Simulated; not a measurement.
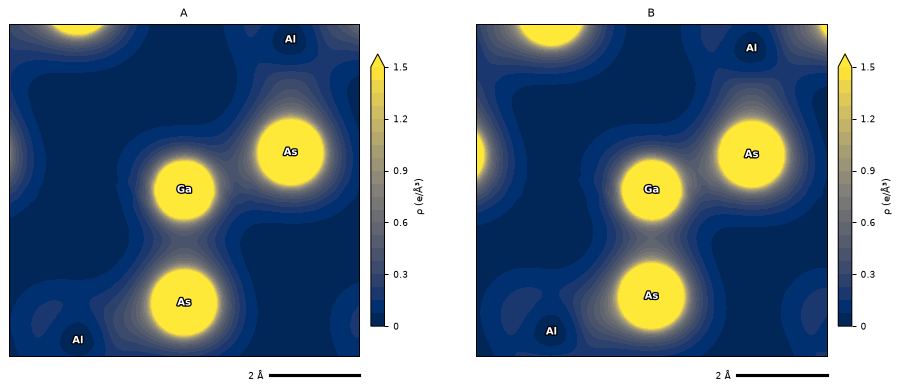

AlGaAs2. The valence electron density of two cells that differ in size, on the (101̄) plane of each (indices in the axes of the calculation cell), at one length scale and on one colour scale: A has 24.9 Å³ an atom and B 20.8.

Space group R3m; a cell that goes back to a database of computed crystals (as listed there, or changed since), not necessarily the ambient phase.

These are results of DFT PBEsol, scalar-relativistic, plane waves, PAW, not measurements.

Core electrons are frozen (PAW), and the valence fields are smoothed inside the atomic spheres.

Question: What changes from the larger cell to the smaller?

Answer: From the larger cell to the smaller, the shortest Ga–As contact goes from 2.53 to 2.38 Å, and the density at its midpoint from 0.44 to 0.54 e/Å³; Al–As goes from 2.53 to 2.38 Å, and the density at its midpoint from 0.43 to 0.53 e/Å³; the pressure goes from −5 to 8 GPa; the Kohn–Sham gap goes from 0.29 eV to 1.2 eV.

Time and hardware: of two timed runs behind this (PBEsol single point; inputs of 4 atoms), the shorter took 13 s of wall time and the longer 15 s, on 2 threads of Intel Xeon 6975P-C (Granite Rapids). The hosts were shared, and the program was a development build.
